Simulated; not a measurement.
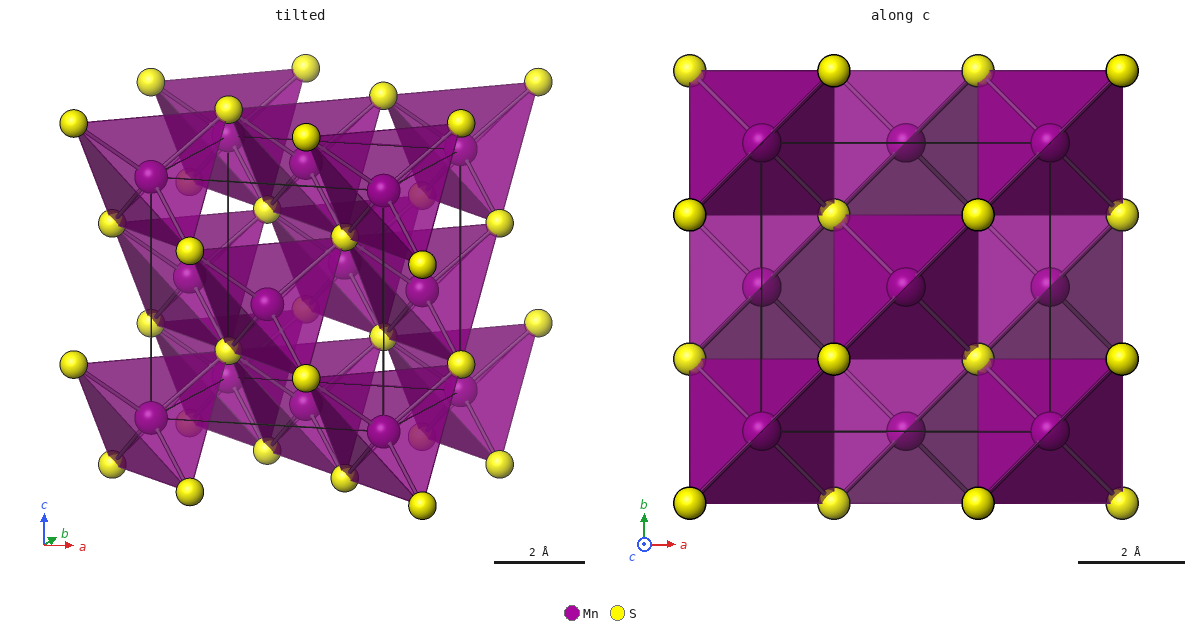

The figure gives a polyhedral picture of the atoms, viewed slightly off an axis and along the c axis. Atoms at the boundary of the conventional unit cell (the box) are drawn once for each face, edge or corner they touch. A few atoms beyond the faces are included.

Composition: MnS. The atoms follow space group F-43m (No. 216); the Bravais lattice is face-centred cubic. It adopts the structure known as zinc blende (sphalerite type). Atoms per cell: 8 (4 Mn, 4 S). The polyhedra are MnS4 tetrahedra; they share corners. About every Mn there are four S in a tetrahedral arrangement at about 2.4 Å. About every S there are four Mn in a tetrahedral arrangement at about 2.4 Å. The bonds build a three-dimensional framework.

Provenance: a structure as deposited in the Crystallography Open Database. Earlier steps of the study, as a rule a relaxation of our own, may have changed the cell and positions, so they can lie some per cent off the listed ones. An electronic-structure calculation with the program was run on it.

Run time: a run of the calculation behind this (2 atoms in its input, 2 SCF iterations) needed 65 s on one thread of Arm Neoverse V1, with a peak memory of 0.43 GiB. The host was shared, and the program was a development build.
